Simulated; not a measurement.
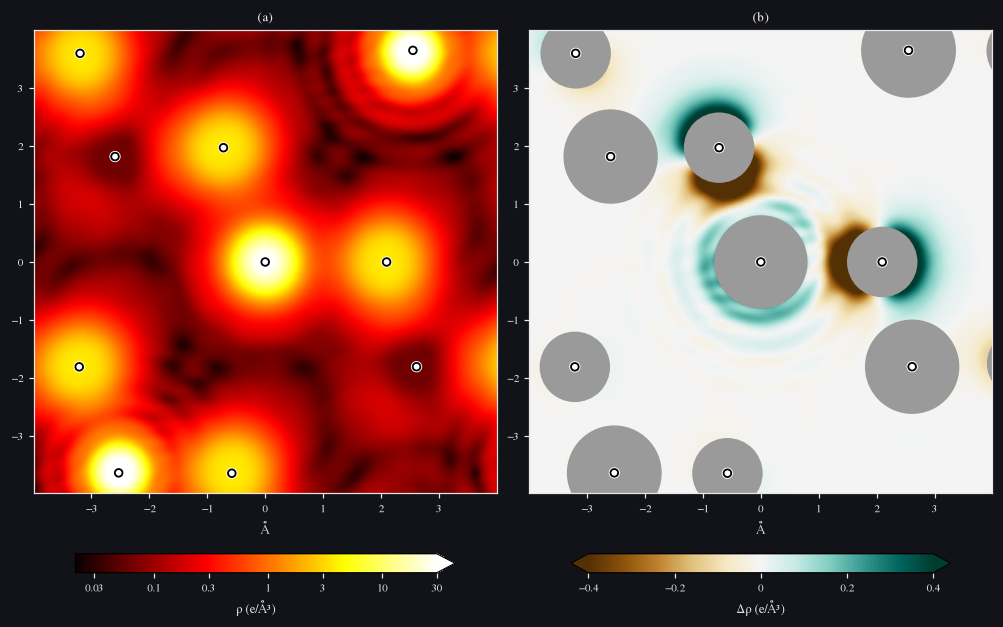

A point defect in AlGaN2, in a 64-site supercell (relaxed): (a) valence pseudo-density and (b) its difference from the perfect crystal, on a plane through the defect site (centre) and two of its neighbours; periodic copies of the defect may show near the edges. Circles mark nuclei; grey discs cover the cores in (b).

Host space group P-4m2; k mesh 2×2×2, Gaussian smearing of 0.05 eV; spin-polarised. The host cell comes from a database of computed structures, not from a measurement. Periodic copies of the defect are only 8.9 Å apart, so its states may overlap. The defect started at one place with small seeded moments; other sites and spin states weren't tried.

These are results of an electronic-structure code, DFT PBE, scalar-relativistic, plane waves, PAW, not measurements.

Which defect is it: interstitial H, an aluminium vacancy or As on a gallium site?

As on a gallium site: the site holds an atom whose density differs from that of its host twins. Counted by group (filled d shells left out), the cell holds 2 valence electrons more than the perfect one, and no moment.

Run times: 3 min (neutral defect) and 6.7 s (perfect supercell), on 8 threads of Arm Neoverse V1, with other jobs on the host.
